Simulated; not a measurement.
## Electronic structure of LiTaO₃ in real space

The calculation's input:

```
crystal:
  lattice:
    - [2.5682656764, 1.4827888796, 4.6000838822]
    - [-2.5682656764, 1.4827888796, 4.6000838822]
    - [0.0, -2.9655777593, 4.6000838822]
  atoms:
    - { symbol: Li, position: [0.2833369861, 0.2833369861, 0.2833369861] }
    - { symbol: Li, position: [0.7833369861, 0.7833369861, 0.7833369861] }
    - { symbol: Ta, position: [0.0002910407, 0.0002910407, 0.0002910407] }
    - { symbol: Ta, position: [0.5002910407, 0.5002910407, 0.5002910407] }
    - { symbol: O, position: [0.1163032848, 0.3656760162, 0.7254926722] }
    - { symbol: O, position: [0.7254926722, 0.1163032848, 0.3656760162] }
    - { symbol: O, position: [0.3656760162, 0.7254926722, 0.1163032848] }
    - { symbol: O, position: [0.2254926722, 0.8656760162, 0.6163032848] }
    - { symbol: O, position: [0.8656760162, 0.6163032848, 0.2254926722] }
    - { symbol: O, position: [0.6163032848, 0.2254926722, 0.8656760162] }
kpoints:
  mp_grid: { grid: [6, 6, 6] }
  band_path:
    path:
      - [0.0, 0.0, 0.0]
      - [-0.5, -0.5, -0.5]
      - [-0.5, -0.235935182, -0.764064818]
      - [-0.235935182, 0.235935182, -0.5]
      - [0.0, 0.0, -0.5]
      - [0.0, 0.367967591, -0.367967591]
      - [-0.367967591, 0.0, -0.632032409]
      - [-0.5, 0.0, -0.5]
      - [0.145833, 0.145833, 0.177083]
    npoints: 1
hamiltonian:
  xc: lda
scf:
  occupations: { method: fixed }
  n_extra_bands: 6
output:
  forces: true
  stress: true
  eigenvalues: true
  write_density: true
  write_potential: true
  elf: true
  volumetric_format: npy
```

Launched as:

```sh
dft run input.yaml --threads 8 --pin off --max-ram 20275MiB --backend cpu --events-out ev --progress --plain --runs-dir out
```

Below, planes, directions and counts refer to the conventional cell (a = 5.14 Å, b = 5.14 Å, c = 13.80 Å, α = 90.00°, β = 90.00°, γ = 120.00°).

Space group R3c; started from the measured structure prototype, which need not be the ambient phase; computed pressure about −6 GPa in this cell.

Level of theory: DFT, LDA, plane waves, PAW.

The density is the valence pseudo-density of a PAW calculation; it isn't the true density close to the nuclei.

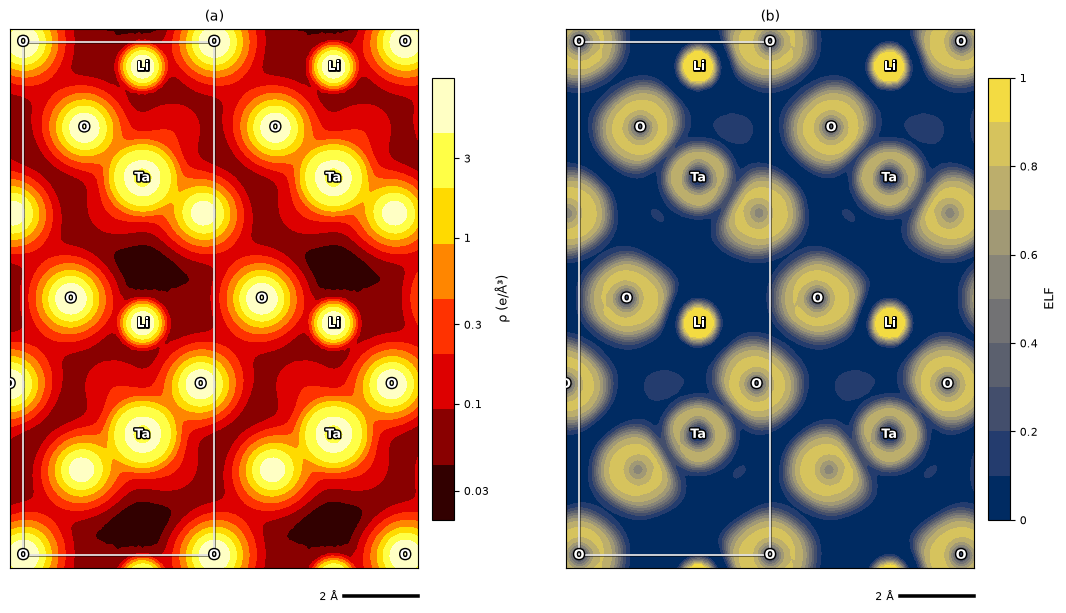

Figure 1. (a) valence electron density; (b) ELF on the (010) plane of the conventional cell.

Interpret the plot.

- Atoms in the plane: Li, Ta and O.
- Atoms just off the plane (O, 0.3 Å away) can leave unmarked features too.
- Li–O (2.04 Å): ρ is about 0.3 e/Å³ halfway; the ELF peaks at about 0.85 in the valence shell of O, 0.6 Å from its nucleus, and falls to about 0 next to Li: an ionic contact with no shared pair.
- Ta–O (2.07 Å): ρ is about 0.72 e/Å³ halfway; the ELF peaks at about 0.85 in the valence shell of O, 0.6 Å from its nucleus, and drops to about 0.20 between the two atoms (no localised pair shows between them).
- Li–O (2.28 Å): ρ at the midpoint is about 0.18 e/Å³; the ELF peaks at about 0.85 in the valence shell of O, 0.6 Å from its nucleus, and is about 0.40 at the midpoint; a largely ionic contact.
- Between the atoms the lowest density in this plane is 0.02 e/Å³.
- The features right at Li and Ta lie inside the PAW spheres, where the map follows smoothed inner orbitals and isn't to be read closely.

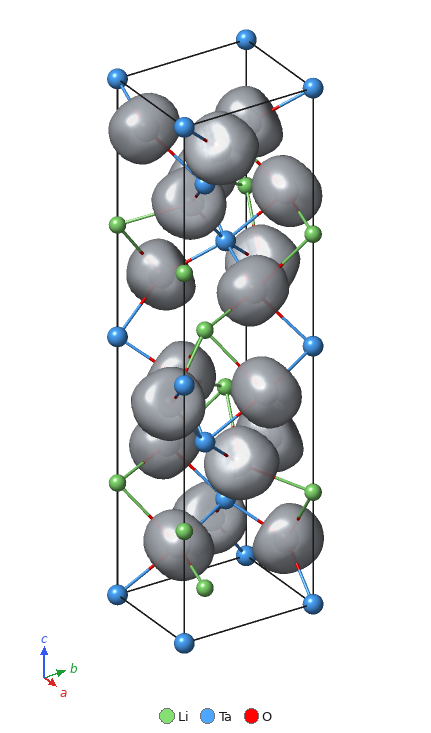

Figure 2. Isosurface of the electron localisation function at 0.65 (grey), seen slightly off an axis. Only the valence region is drawn (cores and ρ < 0.01 e/Å³ removed). Sticks mark near contacts.

Describe the localisation domains.

The surface consists of 18 regions wrapped around O (the valence shell of each), counted in one cell of 30 atoms. Regions shared between cells count once. Profiles from the grid: Ta–O (1.91 Å): the ELF peaks at about 0.80 in the valence shell of O, 0.6 Å from its nucleus, and drops to about 0.25 between the two atoms (no localised pair shows between them).

Metal or insulator at this level of theory?

It is gapped, with a Kohn–Sham gap of 3.8 eV on the k-point mesh (the band edges may lie off the mesh, which would make the gap smaller).

Cost: the LDA single point behind this (10 atoms in its input) took 10 s on 8 threads of AMD EPYC (Zen 3), with a peak memory of 0.57 GiB. The host was shared, so the time is rough. The program was a development build.
